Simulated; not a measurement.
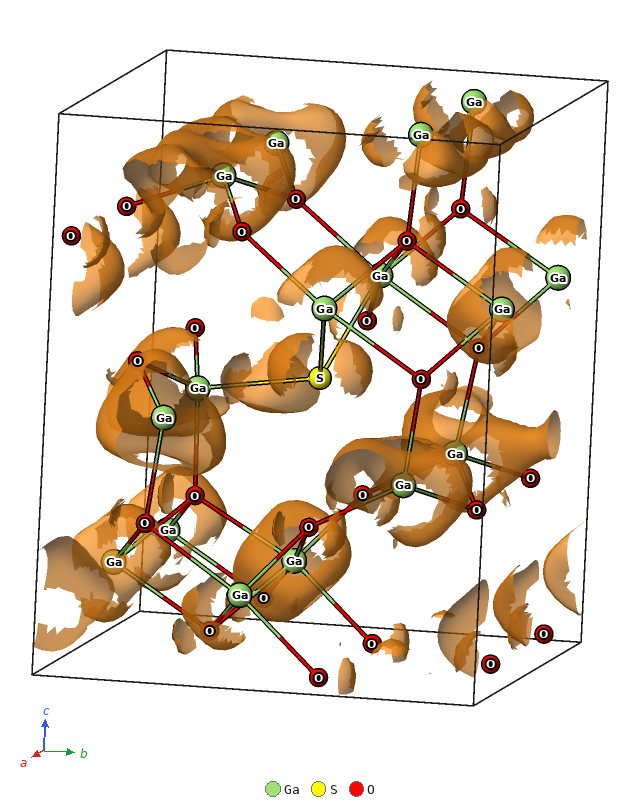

Figure. S on an oxygen site in Ga2O3 (40-site supercell, charge −1 at the neutral defect's positions). Change of density from the neutral defect, for each electron added, positive where density is gained: orange surfaces at +0.005, none at −0.005 1/Å³, in the supercell (defect at the centre) seen slightly off an axis (the regions close to the nuclei are left out). Cores are masked to 0.8 Å (Ga), 0.7 Å (S) and 0.6 Å (O).

Host space group C2/m; k mesh 2×2×1, Gaussian smearing of 0.05 eV; spin-polarised; the charge is compensated by a uniform background, with no correction for the cell's size. The S atom has relaxed 0.5 Å away from where it was put; distances are from its end position. Periodic copies of the defect are only 6.1 Å apart, so its states may overlap. The defect started at one place with small seeded moments; other sites and spin states weren't tried.

Theory: DFT PBE, scalar-relativistic, plane waves, PAW.

Core electrons are frozen (PAW), so the fields are smoothed inside the atomic spheres.

Question: Does the defect hold the charge?

Answer: The map is the change of the whole density, so it holds the host's screening as well as the carrier: under 10 % of it stands above the even share that like atoms far from the site hold, and about 10 % lies on the four atoms within 2.3 Å of the site, out of 40.
- Shares are sums over atomic cells sized by the Bader volumes.
- Neither charge state keeps a moment in this calculation; in the one with an odd electron count both spins share partly filled bands, which isn't shown to be the ground state.
- The charged cell has no gap at its Fermi level and the moment changes by less than the charge: the charge is exchanged largely with partly filled bands or levels, so in this small cell it isn't a clean charge state of the defect, whatever the isolated defect does.

Run times: 91 s (charged defect), 2.9 s (perfect supercell) and 89 s (neutral defect), on 4 threads of Intel(R) Xeon(R) 6975P-C (Granite Rapids), with other jobs on the host.
